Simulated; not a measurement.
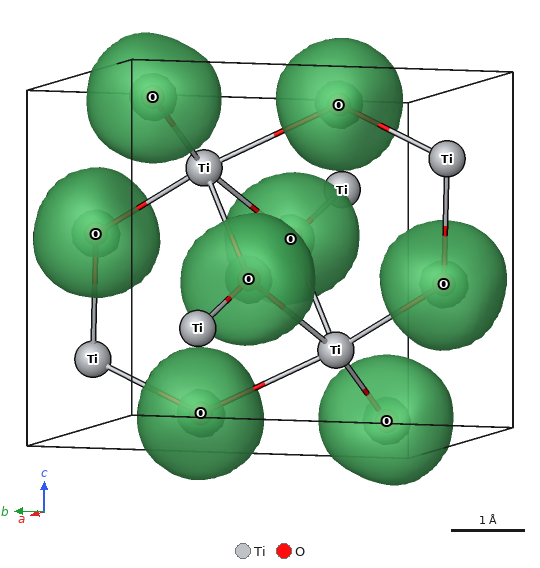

*TiO2. Isosurface of the electron localisation function at 0.65 (green), seen at an oblique angle. Only the valence region is drawn (cores and ρ < 0.01 e/Å³ removed). Sticks mark near contacts.*

Space group Pbcn; a cell that goes back to a database of computed crystals (as listed there, or changed since), not necessarily the ambient phase; computed pressure about 4 GPa in this cell.

Level of theory: Kohn-Sham DFT of a periodic cell, PBE, built-in PAW.

In a PAW calculation such maps are meaningful between the atoms, not at the nuclei.

Question: Where are the electrons localised?

Answer: At this value the surface marks out eight regions wrapped around O (the valence shell of each), counted in one cell of 12 atoms. Regions shared between cells count once. Profiles from the grid: Ti–O (1.88 Å): the ELF peaks at about 0.80 in the valence shell of O, 0.6 Å from its nucleus, and is about 0.25 at the midpoint: no localised pair shows between them. Ti–O (1.95 Å): the ELF peaks at about 0.85 in the valence shell of O, 0.6 Å from its nucleus, and is about 0.20 at the midpoint (no localised pair shows between them).

Question: Does the calculation give a band gap?

Answer: It is gapped, with a Kohn–Sham gap of 2.6 eV on the k-point mesh, an upper bound to the gap of this method.

The PBE single point behind this (12 atoms in its input) took 1.3 s on 4 threads of Arm Neoverse V1, with a peak memory of 0.48 GiB. Launch command: `dft run input.yaml --threads 4 --pin off --max-ram 11264MiB --backend cpu --events-out ev --progress --plain --runs-dir out`. The host was shared, so the time is rough. The program was a development build.
